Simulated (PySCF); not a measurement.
**Run report: AlAs, band-structure run**

The run: band-structure run of AlAs (2 atoms in the cell). Method and program: Kohn-Sham DFT of a periodic cell in Gaussian orbitals, PBEsol, DZVP-MOLOPT-SR/GTH-PBE, no spin polarisation (PySCF 2.14.0).

The structure derives from an entry of the Crystallography Open Database. It belongs to a series of runs on one base structure; here: functional = PBEsol.

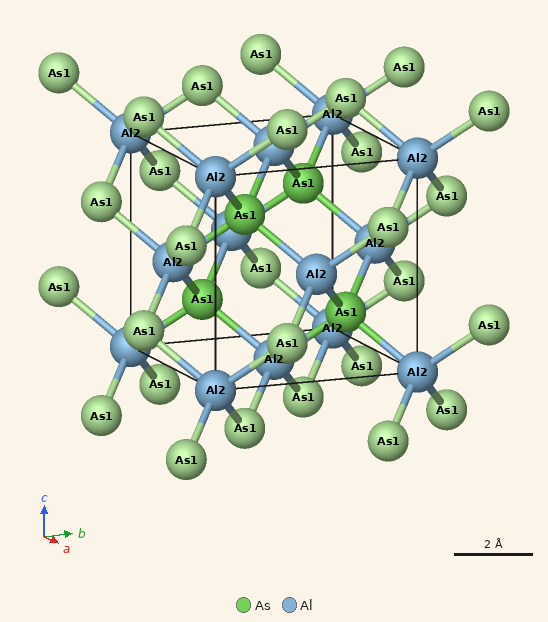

Fig. 1: The input geometry (ball-and-stick view of the cell 4 times as large as that of the calculation, set on its symmetry axes, seen slightly off an axis; neighbours outside the cell are drawn fainter; atoms are numbered from 1 in the order of the input). An atom can appear more than once, as a periodic image.

### Results in brief

```csv
quantity,value
outcome,converged
space group (tolerance 0.01 Å),F-43m (216)
electrons treated,8
free energy,−228.5131 eV
total energy,−228.5131 eV
Fermi energy,5.747 eV
gap on the k-point mesh,1.61 eV
gap on the band path,1.44 eV
hardware,"4 threads of Intel Xeon @ 2.50GHz (Skylake/Cascade Lake), 189 GiB of memory available, shared host"
wall time,47 s (CPU time 2.1 min)
peak memory,1.1 GiB
```

### Input
```python
import json
import numpy as np
from pyscf.pbc import gto, scf, dft, df

cell = gto.Cell()
cell.basis = {'Al': 'DZVP-MOLOPT-SR-GTH-q3', 'As': 'DZVP-MOLOPT-SR-GTH-q5'}
cell.pseudo = {'Al': 'GTH-PBE-q3', 'As': 'GTH-PBE-q5'}
cell.fromfile('AlAs.xyz')
cell.ke_cutoff = 50  # hartree
cell.exp_to_discard = 0.02
cell.precision = 1e-08
cell.space_group_symmetry = True
cell.symmorphic = False
cell.max_memory = 5880  # MB
cell.verbose = 4
cell.build()

res = {}
kpts = cell.make_kpts([5, 5, 5], space_group_symmetry=True, time_reversal_symmetry=True)
cell.space_group_symmetry = False  # the mesh holds the operations; no search on the supercells of the integral code
mf = dft.KRKS(cell, kpts, xc='pbesol')
mf = mf.multigrid_numint()
mf = mf.smearing(sigma=0.00183747, method='fermi')  # hartree
mf.conv_tol = 1e-07
mf.max_cycle = 60

mf.kernel()
res.update(converged=bool(mf.converged), e_tot=mf.e_tot, nelec=cell.nelectron, nao=cell.nao, mesh=list(map(int, cell.mesh)), a=cell.lattice_vectors().tolist(), coords=cell.atom_coords().tolist(),
           mo_energy=[np.real(x).tolist() for x in mf.mo_energy], mo_occ=[np.real(x).tolist() for x in mf.mo_occ])
res.update(e_free=mf.e_free, e_zero=mf.e_zero)
res.update(kpts=kpts.kpts_scaled_ibz.tolist(), weights=kpts.weights_ibz.tolist())
res['parts'] = {k: float(np.real(v)) for k, v in mf.scf_summary.items() if np.isscalar(v)}
json.dump(res, open('results.json', 'w'))
if not mf.converged:
    raise SystemExit('SCF not converged')

print('levels (eV)')
for i, kp in enumerate(res['kpts'][:40]):
    print('k %7.4f %7.4f %7.4f  ' % tuple(kp), ' '.join('%.3f' % (x * 27.211386) for x in res['mo_energy'][i][:9]))

mf = mf.to_khf()  # unfold to the whole mesh
kpts = mf.kpts
# Mulliken populations
dm, s = np.asarray(mf.make_rdm1()), np.asarray(mf.get_ovlp())
sites = cell.aoslice_by_atom()[:, 2:]
tot = np.einsum('kij,kji->i', dm, s).real / len(kpts)
res['mulliken'] = [cell.atom_charge(i) - tot[a0:a1].sum() for i, (a0, a1) in enumerate(sites)]
print('Mulliken charges', np.round(res['mulliken'], 5))

scaled = np.array([[0.0, 0.0, 0.0], [0.1, 0.0, 0.1], [0.2, 0.0, 0.2], [0.3, 0.0, 0.3], [0.4, 0.0, 0.4], [0.5, 0.0, 0.5], [0.5, 0.125, 0.625], [0.5, 0.25, 0.75], [0.375, 0.375, 0.75], [0.3125, 0.3125, 0.625], [0.25, 0.25, 0.5], [0.1875, 0.1875, 0.375], [0.125, 0.125, 0.25], [0.0625, 0.0625, 0.125], [0.0, 0.0, 0.0], [0.1, 0.1, 0.1], [0.2, 0.2, 0.2], [0.3, 0.3, 0.3], [0.4, 0.4, 0.4], [0.5, 0.5, 0.5], [0.53125, 0.4375, 0.53125], [0.5625, 0.375, 0.5625], [0.59375, 0.3125, 0.59375], [0.625, 0.25, 0.625], [0.5625, 0.25, 0.6875], [0.5, 0.25, 0.75], [0.5, 0.3, 0.7], [0.5, 0.35, 0.65], [0.5, 0.4, 0.6], [0.5, 0.45, 0.55], [0.5, 0.5, 0.5], [0.475, 0.475, 0.55], [0.45, 0.45, 0.6], [0.425, 0.425, 0.65], [0.4, 0.4, 0.7], [0.375, 0.375, 0.75], [0.625, 0.25, 0.625], [0.583333, 0.166667, 0.583333], [0.541667, 0.083333, 0.541667], [0.5, 0.0, 0.5]])  # GXWKGLUWLK,UX
e_kn = mf.get_bands(cell.get_abs_kpts(scaled))[0]
res.update(band_k=np.asarray(scaled).tolist(), bands=np.asarray(e_kn).real.tolist())
for kp, e in zip(scaled, np.asarray(e_kn).real):
    print('k %7.4f %7.4f %7.4f  ' % tuple(kp), ' '.join('%8.3f' % (x * 27.211386) for x in e[:10]))
res['done'] = True
json.dump(res, open('results.json', 'w'))
```

### File AlAs.xyz
```
2
Lattice="0.0000000000 2.8304000000 2.8304000000 2.8304000000 0.0000000000 2.8304000000 2.8304000000 2.8304000000 0.0000000000" Properties=species:S:1:pos:R:3 pbc="T T T"
As     4.2456000000      4.2456000000      4.2456000000
Al     0.0000000000      0.0000000000      0.0000000000
```

Launch command:
```bash
OMP_NUM_THREADS=4 python -u run.py > log
```

### Log
```
Discarded 0 diffused primitive functions, 0 contracted functions
time reversal: True
k-points in IBZ                         weights
  0:  0.000000,  0.000000,  0.000000    1/125
  1:  0.600000,  0.600000,  0.000000    6/125
  2:  0.600000,  0.600000,  0.600000    8/125
  3:  0.800000,  0.400000,  0.400000    12/125
  4:  0.800000,  0.600000,  0.400000    24/125
  5:  0.800000,  0.800000, -0.000000    6/125
  6:  0.800000,  0.800000,  0.200000    24/125
  7:  0.800000,  0.800000,  0.400000    24/125
  8:  0.800000,  0.800000,  0.600000    12/125
  9:  0.800000,  0.800000,  0.800000    8/125

******** <class 'pyscf.pbc.scf.smearing.SmearingKsymAdaptedKRKS'> ********
method = SmearingKsymAdaptedKRKS
initial guess = minao
damping factor = 0
level_shift factor = 0
DIIS = <class 'pyscf.scf.diis.CDIIS'>
diis_start_cycle = 1
diis_space = 8
diis_damp = 0
SCF conv_tol = 1e-07
SCF conv_tol_grad = None
SCF max_cycles = 60
direct_scf = True
direct_scf_tol = 1e-13

******** PBC SCF flags ********
N kpts (BZ) = 125
N kpts (IBZ) = 10
Exchange divergence treatment (exxdiv) = ewald
    madelung (= occupied orbital energy shift) = 0.08571949282194996
    Total energy shift due to Ewald probe charge = -1/2 * Nelec*madelung = -0.342877971288
DF object = <pyscf.pbc.df.fft.FFTDF object>
XC functionals = pbesol
small_rho_cutoff = 0
Uniform grid, mesh = [27 27 27]
Set gradient conv threshold to 0.000316228
nelec by numeric integration = 7.999999999999995
init E= -8.33135215460924
    sigma = 0.00183747  Optimized mu = 0.210177617178  entropy = 1.78571053997e-08
nelec by numeric integration = 7.999999999999998
    Total E(T) = -8.39337333765688  Free energy = -8.39337333768969  E0 = -8.39337333767328
cycle= 1 E= -8.39337333765688  delta_E= -0.062  |g|= 0.251  |ddm|= 7.56
    sigma = 0.00183747  Optimized mu = 0.214920121923  entropy = 2.91543898582e-06
nelec by numeric integration = 7.9999999999999964
    Total E(T) = -8.39430218592494  Free energy = -8.39430219128197  E0 = -8.39430218860345
cycle= 2 E= -8.39430218592494  delta_E= -0.000929  |g|= 0.214  |ddm|= 1.42
    sigma = 0.00183747  Optimized mu = 0.210915264494  entropy = 2.1128991915e-07
nelec by numeric integration = 7.9999999999999964
    Total E(T) = -8.39769927882261  Free energy = -8.39769927921085  E0 = -8.39769927901673
cycle= 3 E= -8.39769927882261  delta_E= -0.0034  |g|= 0.00374  |ddm|= 0.657
    sigma = 0.00183747  Optimized mu = 0.211235742449  entropy = 2.27905961212e-07
nelec by numeric integration = 7.999999999999998
    Total E(T) = -8.39770072259753  Free energy = -8.3977007230163  E0 = -8.39770072280692
cycle= 4 E= -8.39770072259753  delta_E= -1.44e-06  |g|= 0.000243  |ddm|= 0.0191
    sigma = 0.00183747  Optimized mu = 0.211203413174  entropy = 2.27131029872e-07
nelec by numeric integration = 7.999999999999998
    Total E(T) = -8.39770072761386  Free energy = -8.39770072803121  E0 = -8.39770072782253
cycle= 5 E= -8.39770072761386  delta_E= -5.02e-09  |g|= 5.03e-06  |ddm|= 0.00124
    sigma = 0.00183747  Optimized mu = 0.211203280366  entropy = 2.27096513978e-07
nelec by numeric integration = 7.999999999999998
    Total E(T) = -8.39770072761437  Free energy = -8.39770072803166  E0 = -8.39770072782302
Extra cycle  E= -8.39770072761437  delta_E= -5.15e-13  |g|= 4.34e-06  |ddm|= 2.68e-05
converged SCF energy = -8.39770072761437
levels (eV)
k  0.0000  0.0000  0.0000   -6.938 4.957 4.957 4.957 6.998 9.228 9.228 9.228 14.234
k  0.6000  0.6000  0.0000   -5.246 -0.069 2.897 2.897 6.572 7.535 14.345 14.345 15.684
k  0.6000  0.6000  0.6000   -5.707 -0.267 4.186 4.186 7.127 9.723 9.723 13.608 15.793
k  0.8000  0.4000  0.4000   -4.953 -0.345 1.696 3.001 6.904 9.049 13.841 13.971 14.450
k  0.8000  0.6000  0.4000   -5.107 -0.087 1.762 2.688 8.815 9.925 10.257 13.667 14.235
k  0.8000  0.8000 -0.0000   -6.429 2.420 3.924 3.924 7.910 9.241 11.070 11.070 12.841
k  0.8000  0.8000  0.2000   -5.699 0.436 2.967 3.499 7.782 9.811 10.841 11.547 15.385
k  0.8000  0.8000  0.4000   -5.300 -0.361 2.232 3.733 7.911 10.152 10.944 13.028 14.455
k  0.8000  0.8000  0.6000   -5.995 1.014 2.720 4.417 8.615 10.114 10.263 11.153 13.151
k  0.8000  0.8000  0.8000   -6.559 2.284 4.602 4.602 7.702 9.778 9.778 10.733 13.985
Mulliken charges [-0.47988  0.47988]
nelec by numeric integration = 7.9999999999999964
k  0.0000  0.0000  0.0000     -6.938    4.957    4.957    4.957    6.998    9.228    9.228    9.228   14.234   14.234
k  0.1000  0.0000  0.1000     -6.808    3.926    4.608    4.608    8.083    8.799    9.784    9.784   13.607   14.447
k  0.2000  0.0000  0.2000     -6.429    2.420    3.924    3.924    7.910    9.241   11.070   11.070   12.841   15.089
k  0.3000  0.0000  0.3000     -5.856    1.031    3.303    3.303    7.097    8.597   12.659   12.659   13.797   16.170
k  0.4000  0.0000  0.4000     -5.246   -0.069    2.897    2.897    6.572    7.535   14.345   14.345   15.684   17.706
k  0.5000  0.0000  0.5000     -4.947   -0.532    2.757    2.757    6.395    7.135   15.488   15.488   16.884   17.728
k  0.5000  0.1250  0.6250     -4.933   -0.379    2.210    2.363    7.403    8.290   13.249   14.015   15.694   17.434
k  0.5000  0.2500  0.7500     -4.916   -0.177    1.704    2.062    9.217   10.654   10.839   11.056   15.690   17.399
k  0.3750  0.3750  0.7500     -4.980   -0.268    1.462    3.132    7.087    9.938   13.263   13.458   13.849   15.289
k  0.3125  0.3125  0.6250     -5.180   -0.077    1.427    3.556    7.660   11.543   11.943   12.346   13.400   14.127
k  0.2500  0.2500  0.5000     -5.590    0.354    2.021    4.050    8.299   10.786   10.893   11.444   13.380   15.821
k  0.1875  0.1875  0.3750     -6.095    1.221    2.910    4.497    8.633    9.970   10.132   11.142   13.147   15.983
k  0.1250  0.1250  0.2500     -6.542    2.467    3.873    4.792    8.396    9.446    9.625   10.821   13.386   14.554
k  0.0625  0.0625  0.1250     -6.837    3.941    4.653    4.925    7.746    9.250    9.328    9.725   13.891   14.229
k  0.0000  0.0000  0.0000     -6.938    4.957    4.957    4.957    6.998    9.228    9.228    9.228   14.234   14.234
k  0.1000  0.1000  0.1000     -6.841    3.900    4.847    4.847    7.644    9.424    9.424    9.479   14.066   14.066
k  0.2000  0.2000  0.2000     -6.559    2.284    4.602    4.602    7.702    9.778    9.778   10.733   13.985   13.985
k  0.3000  0.3000  0.3000     -6.139    0.816    4.355    4.355    7.382    9.873    9.873   12.347   14.523   14.523
k  0.4000  0.4000  0.4000     -5.707   -0.267    4.186    4.186    7.127    9.723    9.723   13.608   15.793   15.793
k  0.5000  0.5000  0.5000     -5.506   -0.688    4.127    4.127    7.035    9.634    9.634   13.990   17.138   17.138
k  0.5312  0.4375  0.5312     -5.451   -0.621    3.498    3.996    7.620    9.437    9.970   13.749   15.774   16.598
k  0.5625  0.3750  0.5625     -5.301   -0.439    2.427    3.694    7.878    9.975   10.875   12.835   14.810   15.834
k  0.5938  0.3125  0.5938     -5.108   -0.252    1.608    3.373    7.439   10.964   12.067   12.133   14.201   15.257
k  0.6250  0.2500  0.6250     -4.980   -0.268    1.462    3.132    7.087    9.938   13.263   13.458   13.849   15.289
k  0.5625  0.2500  0.6875     -4.952   -0.225    1.554    2.593    8.033   10.042   11.818   12.510   14.893   16.566
k  0.5000  0.2500  0.7500     -4.916   -0.177    1.704    2.062    9.217   10.654   10.839   11.056   15.690   17.399
k  0.5000  0.3000  0.7000     -4.984   -0.172    1.584    2.473    9.033   10.007   11.200   11.916   14.642   17.189
k  0.5000  0.3500  0.6500     -5.148   -0.273    1.872    3.092    8.768    9.360   11.987   12.806   13.146   16.990
k  0.5000  0.4000  0.6000     -5.328   -0.471    2.634    3.645    8.349    9.147   10.983   13.144   14.387   16.817
k  0.5000  0.4500  0.5500     -5.459   -0.630    3.580    4.006    7.568    9.418    9.946   13.792   15.790   16.846
k  0.5000  0.5000  0.5000     -5.506   -0.688    4.127    4.127    7.035    9.634    9.634   13.990   17.138   17.138
k  0.4750  0.4750  0.5500     -5.471   -0.645    3.694    4.041    7.453    9.482    9.851   13.842   16.041   16.751
k  0.4500  0.4500  0.6000     -5.370   -0.522    2.852    3.825    7.930    9.571   10.457   13.284   15.125   16.129
k  0.4250  0.4250  0.6500     -5.224   -0.353    2.043    3.561    7.717   10.505   11.351   12.353   14.548   15.568
k  0.4000  0.4000  0.7000     -5.073   -0.236    1.516    3.316    7.354   10.833   12.279   12.397   14.093   15.189
k  0.3750  0.3750  0.7500     -4.980   -0.268    1.462    3.132    7.087    9.938   13.263   13.458   13.849   15.289
k  0.6250  0.2500  0.6250     -4.980   -0.268    1.462    3.132    7.087    9.938   13.263   13.458   13.849   15.289
k  0.5833  0.1667  0.5833     -4.946   -0.395    1.901    2.927    6.797    8.505   14.227   14.318   14.881   16.226
k  0.5417  0.0833  0.5417     -4.945   -0.495    2.465    2.800    6.553    7.469   15.093   15.113   16.022   17.183
k  0.5000  0.0000  0.5000     -4.947   -0.532    2.757    2.757    6.395    7.135   15.488   15.488   16.884   17.728
```
